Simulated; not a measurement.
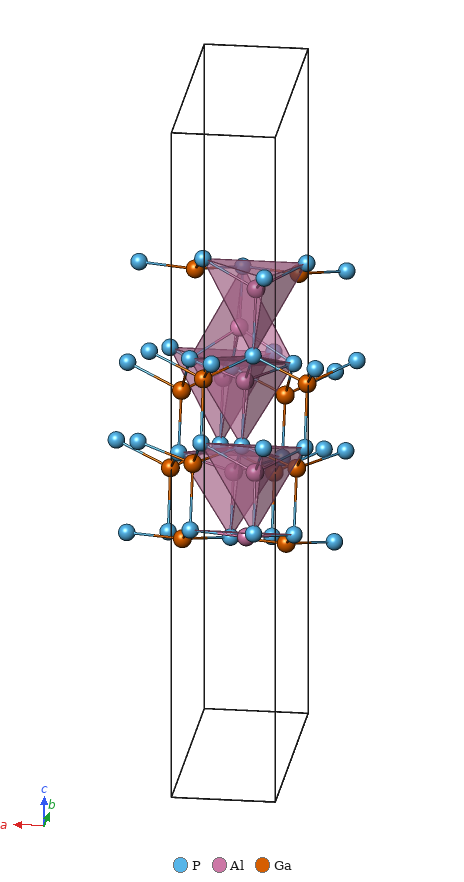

A polyhedral picture of a crystal structure, seen from a general direction. Lines trace the edges of the simulation cell. A few atoms beyond the faces are included.

Notes on the structure:

- Chemical formula Al₆Ga₅P₁₁.
- There are 22 atoms in the cell: 6 Al, 5 Ga, 11 P.
- Neighbours within bonding distance: Al 3 to 4 (mean 3.8), Ga 3 to 4 (mean 3.6) and P 2 to 5 (mean 3.7).
- The contacts within bonding distance build Al6Ga5P11 layers parallel to (001).

Starting structure: a structure based on an entry of the Materials Project, from which, or from its relaxed cell, a slab was cut. The atoms were relaxed in a fixed cell with DFT PBEsol, scalar-relativistic, plane waves, PAW.

Cost: the PBEsol relaxation behind this (22 atoms in its input) took 9.7 min (wall time) on 2 threads of Intel Xeon 6975P-C (Granite Rapids), with a peak memory of 1.7 GiB. The host was shared, so the time is rough. The program was a development build.
